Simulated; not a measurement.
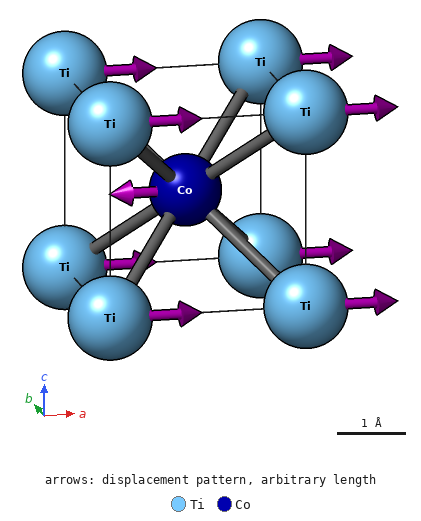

The lowest optical mode of crystalline TiCo, space group Pm-3m (No. 221), at the zone centre. Displacements are drawn as purple arrows; their common scale and sign are arbitrary. A ball-and-stick model of the cell of the calculation, seen slightly off an axis.

The calculation used an electronic-structure code, DFT PBE, scalar-relativistic, plane waves, PAW. (plane-wave cutoff 420 eV; k-point mesh 20 × 20 × 20; occupations gaussian; smearing width 0.15 eV; collinear spin)

Is this crystal at a minimum with respect to the drawn distortion?

Yes: this softest mode has a real frequency, and so have all others here. That speaks for this wave vector alone: the rest of the zone isn't judged here. This is the T₁u mode (triply degenerate; one member of the set is drawn) at 227 cm⁻¹, the only optical level, infrared-active by symmetry. The Ti sublattice moves against the Co sublattice, along a; the kinetic energy is shared as Ti 55 %, Co 45 %. In this calculation the crystal has no gap, so free carriers would screen its infrared response.

Cost: the PBE phonon run behind this needed 3.8 min of wall time on 2 threads of Intel Xeon at 2.5 GHz (Skylake/Cascade Lake), with a peak memory of 1.1 GiB. Command: `dft run input.yaml --threads 2 --pin off --max-ram 5120MiB --backend cpu --events-out ev --progress --plain --runs-dir out`. The host was shared with other jobs. The program was a development build.
